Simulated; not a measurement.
Cell and atoms:

```
CELL_PARAMETERS angstrom
2.60686 0.00000 0.00000
-1.30343 2.25760 0.00000
0.00000 0.00000 4.19912
ATOMIC_POSITIONS crystal
Mn 0.00000 0.00000 0.00000
O 0.66667 0.33333 0.79371
O 0.33333 0.66667 0.20629
```

Say what kind of structure these coordinates give.

The stoichiometry is MnO$_{2}$. The lattice is primitive hexagonal and the space group P-3m1 (No. 164). Among the common structure types it is cadmium iodide (CdI₂, 1T) type. One cell contains 1 Mn, 2 O, 3 atoms in all. The coordination shell of Mn holds six O in a distorted octahedral arrangement at 1.74 Å. The coordination shell of O holds three Mn in a trigonal pyramidal arrangement at 1.74 Å. Some metal-metal contacts may not be counted. The contacts within bonding distance build MnO2 layers parallel to (001).

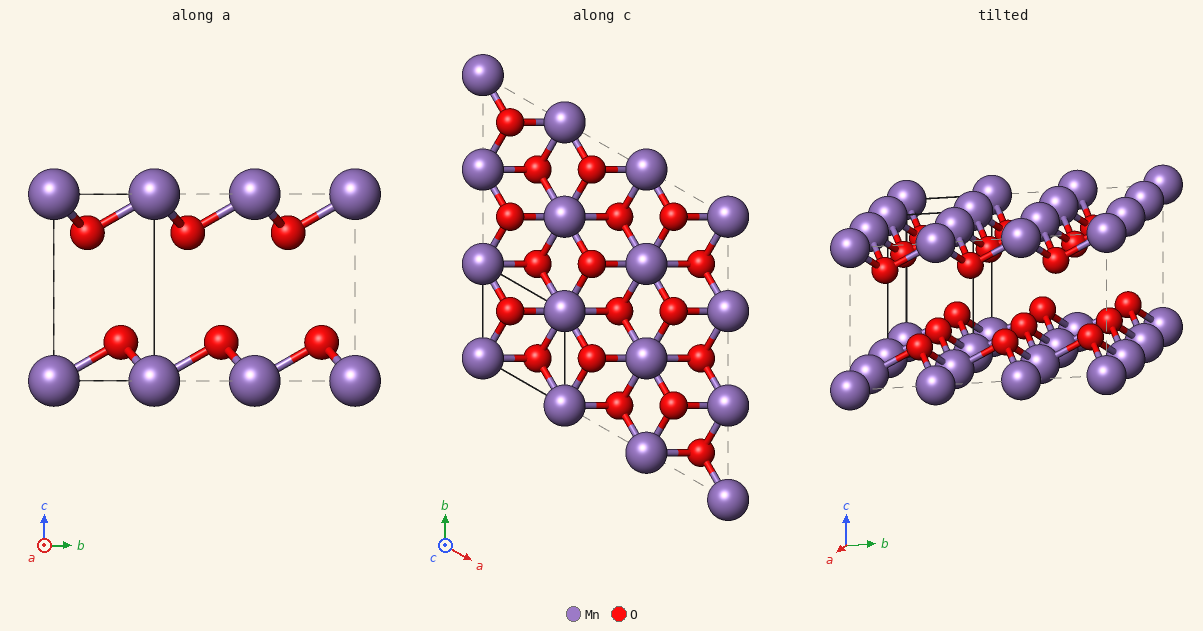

Ball-and-stick model, viewed along the a axis, along the c axis and slightly off an axis. Solid lines give the conventional unit cell, repeated here 3×3×1 times. Colours: manganese light purple, oxygen red.

Origin of the cell: a structure listed in the Materials Project. The cell was then strained or its atoms displaced on purpose. It was run through an electronic-structure code as a DFT input.

At this level of theory the run's own cell isn't at rest (compressed, at 70 GPa and forces up to 4.8 eV/Å), so its distances can differ from those at equilibrium, the more so the softer the solid.

The run behind this (3 atoms in its input) needed 0.9 s (wall time) on 2 threads of Intel Xeon 6975P-C (Granite Rapids), with a peak memory of 0.39 GiB. Launch command: `dft run input.yaml --threads 2 --pin off --max-ram 6144MiB --backend cpu --events-out ev --progress --plain --runs-dir out`. The host was shared, so the time is rough. The program was a development build.
